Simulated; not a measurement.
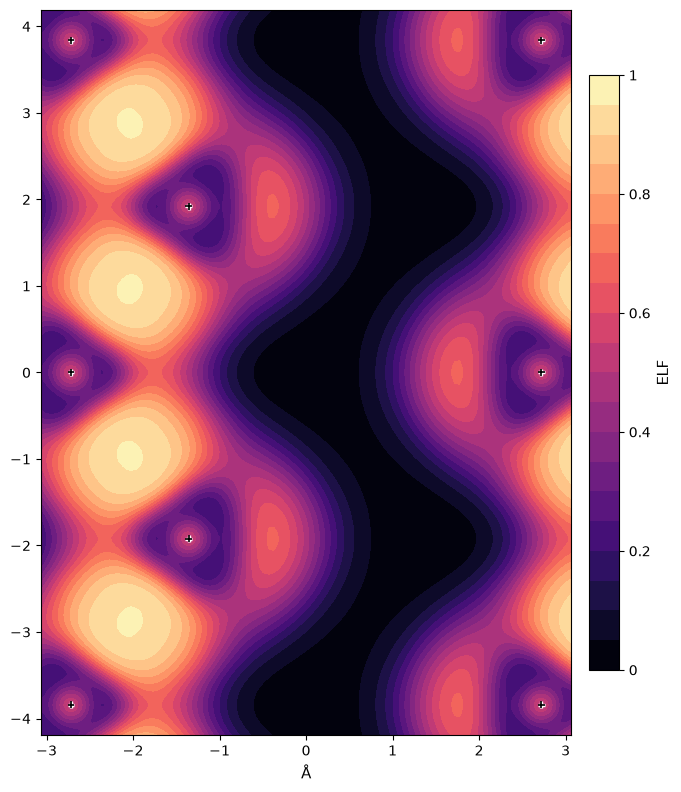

The ELF on a plane through atoms (crosses mark nuclei in the plane).

These are results of DFT PBEsol, scalar-relativistic, plane waves, PAW, not measurements.

Candidates:
A. Si31Pb (cell charge +1, with a compensating background) (cell with a defect), a = 9.41 Å, b = 9.41 Å, c = 9.41 Å, α = 109.47°, β = 109.47°, γ = 109.47°. The program warned that a starting moment wasn't kept; spin-polarised, but the moments vanished.
B. Si, a = 5.43 Å, b = 5.43 Å, c = 5.43 Å, α = 90.00°, β = 90.00°, γ = 90.00°. Space group Fd-3m; a cell that goes back to a database of computed crystals (as listed there, or changed since), not necessarily the ambient phase.

### Which candidate gave the map?

Candidate B: Si on the (110) plane of the conventional cell, which holds Si. Si–Si (2.35 Å): the ELF peaks at about 0.95 between the atoms, as expected for a covalent bond.

Wall-clock times: PBEsol cell relaxation (2 atoms), 1.1 s; PBEsol relaxation (32 atoms), 5 min. They ran on 4 threads of Arm Neoverse V2. Each time covers all that its run computed. The hosts were shared, and the program was a development build.
